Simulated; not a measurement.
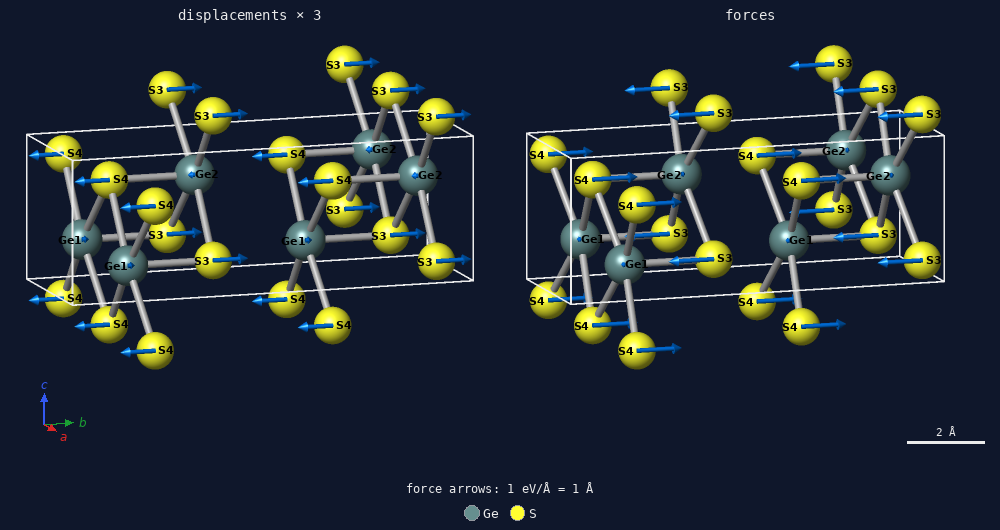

Left: crystalline GeS (set up in Cmcm) in its unrelaxed database cell, with blue arrows for the displacements applied to it (without the part that the change of the cell carries along). Right: the displaced structure with the computed forces. Besides, the cell is strained by +0.8 % along c, −3.4 % along a, −6.9 % along b (volume −9.3 %). Style: ball-and-stick. Shown: the conventional cell (2 times the calculation's cell), slightly off an axis. Lengths and directions refer to the drawn axes.

These are results of an electronic-structure code, DFT PBE, scalar-relativistic, plane waves, PAW, not measurements. (plane-wave cutoff 420 eV; k-point mesh 10 × 10 × 10; occupations gaussian; smearing width 0.02 eV; no spin polarisation)

Question: Where do the forces point?

Answer: Atoms are displaced by up to 0.32 Å (root mean square over those that move 0.23 Å) relative to the cell: Ge2 0.06 Å along −b, S3 0.32 Å along +b. No relaxation follows. Some distances before and after: Ge–S 2.351 → 2.450 Å, Ge–S 2.736 → 2.712 Å. The space group stays Cmcm (No. 63). It costs 108 meV per atom. Pressure: 1.6 GPa before, 4.2 GPa after. The principal stresses (compression positive) are 4.6 GPa along a, 4.2 GPa along c, 3.7 GPa along b. The largest forces, 1.2 eV/Å, act on S3 and S4; on S3 it points along −b. The forces point straight back along the displacements (cosine −0.99). The gap on the k-mesh goes from 0.64 to 0.27 eV.

Timing: of two timed runs behind this (PBE single point; inputs of 4 atoms), the shorter took 19 s of wall time and the longer 25 s, on one thread (processor not recorded). The program was a development build.
